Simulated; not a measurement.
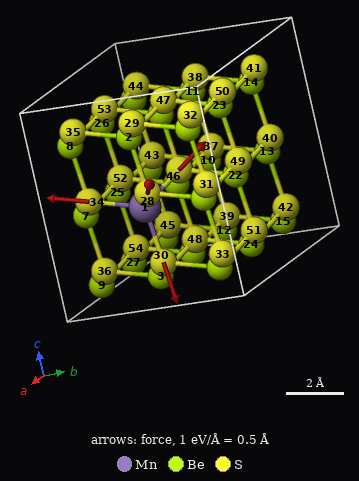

Starting geometry of a defect cell of composition MnBe26S27 with the computed forces as red arrows. The picture is a ball-and-stick view of the cell of the calculation (origin shifted), seen slightly off an axis.

These are results of DFT, PBE, plane-wave PAW, default files, scalar-relativistic, not measurements. Settings: plane-wave cutoff 420 eV; k-point mesh 2 × 2 × 2; occupations fermi dirac; smearing width 0.01 eV; collinear spin; atoms relaxed in a fixed cell; force threshold 0.03 eV/Å; at most 40 steps.

### What follows when this structure is relaxed?

It isn't relaxed: the largest force vector, on S atoms, is 3.23 eV/Å. The atoms end up moving mostly along the starting forces (cosine between the two patterns 0.97). The largest moves, 0.18 Å, are those of S atoms. By element the largest moves are S 0.18 Å, Be 0.03 Å. Mn stays in place. The cell stays as it was. Some distances before and after: Mn–S 2.100 → 2.285 Å, Be–S 2.100 → 2.071 Å. Among the angles between lasting bonds that change: S–Be–S 109.5° → 104.6°, Mn–S–Be 109.5° → 105.2°, Be–S–Be 109.5° → 113.4°. Over 3 accepted moves (4 points after the start) the energy falls by 1.125 eV per cell of the calculation. Largest force component: 1.9 eV/Å at the start, 0.022 eV/Å at the end. 1 step only repeated the SCF at the same geometry.

The run behind this (54 atoms in its input) needed 6.8 min of wall time on one thread of Arm Neoverse V1. Launch command: `dft run input.yaml --threads 1 --pin off --max-ram 3072MiB --backend cpu --events-out ev --progress --plain --runs-dir out`. The host was shared, so the time is rough. The program was a development build.
